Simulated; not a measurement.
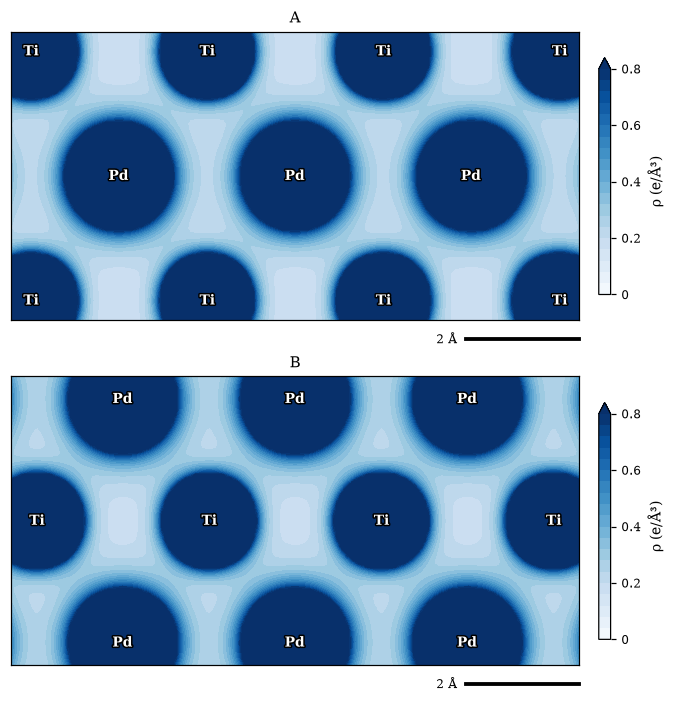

TiPd. The valence charge density (pseudo) of two cells that differ in size, on the (011) plane of each (indices in the axes of the calculation cell), at one length scale and on one colour scale: A has 14.9 Å³ an atom and B 14.0.

Space group Pm-3m; computed without spin polarisation.

Theory: DFT PBEsol, scalar-relativistic, plane waves, PAW.

The density is the valence pseudo-density of a PAW calculation; it isn't the true density close to the nuclei.

> What does the compression do to the bonding and the properties?

From the larger cell to the smaller, the shortest Ti–Pd contact goes from 2.69 to 2.63 Å, and the density at its midpoint from 0.3 to 0.33 e/Å³; the pressure goes from 4.9 to 20 GPa.

Cost: of two timed runs behind this (inputs of 2 atoms), the shorter took 13 s of wall time and the longer 16 s, on one thread of Arm Neoverse V1. The hosts were shared, and the program was a development build.
